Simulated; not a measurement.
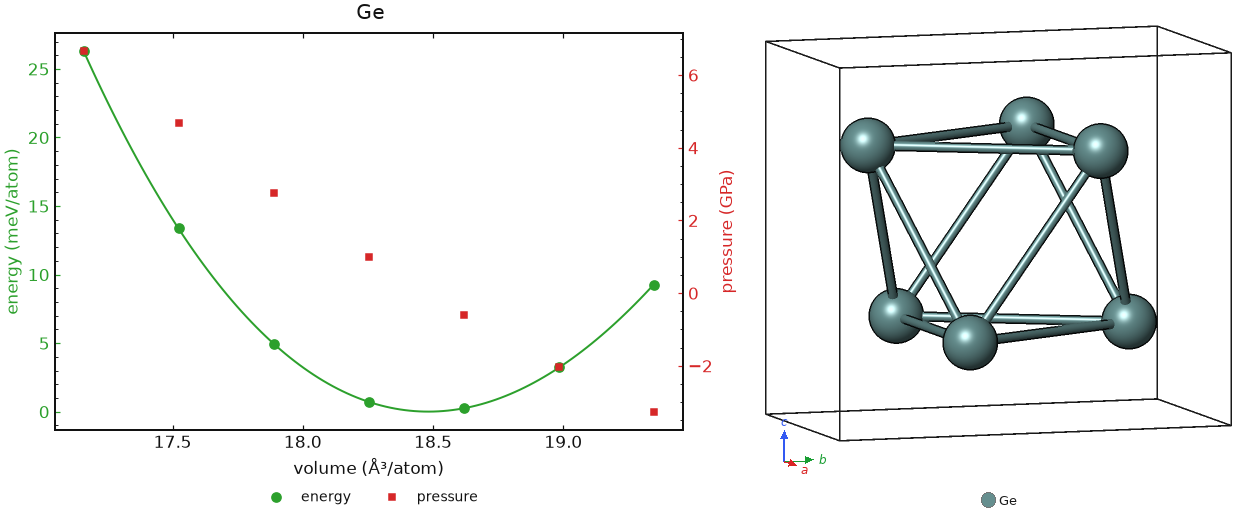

Plotted: energy and pressure against volume for Ge, space group Cmcm (No. 63). The conventional cell is drawn beside the plot.

Cell as given: a = 2.991 Å, b = 2.991 Å, c = 4.728 Å, α = 90.00°, β = 90.00°, γ = 120.33°; 2 atoms.

Method: plane-wave DFT, no spin polarisation; energies at scaled volumes of the given cell, shape and fractions fixed, counted from the fit's minimum, third-order Birch-Murnaghan fit. Level: HSE06.

k mesh 6×6×4; occupations Fermi–Dirac; smearing width 0.05 eV; potentials built-in PAW; wave cutoff 420 eV; density cutoff 1680 eV.

**Give the fitted equation-of-state parameters.**

A third-order Birch–Murnaghan fit gives V0 = 18.48 Å³/atom, B0 = 78.9 GPa and B′ = 3.8.

**How does the pressure vary with volume?**

It falls from 6.66 GPa at volume 17.16 Å³/atom to −3.26 GPa at 19.35 Å³/atom, and changes sign near 18.48 Å³/atom.

Note: the atomic fractions, and in a volume scan the shape, are frozen while scaling, which makes layered, chain and framework solids too stiff.

Run time: a run of the HSE06 equation of state behind this (2 atoms in its input) took 2.2 min (wall time) on 2 threads of AMD EPYC 7R13 (Zen 3). The host was shared, so the time is rough. The program was a development build.
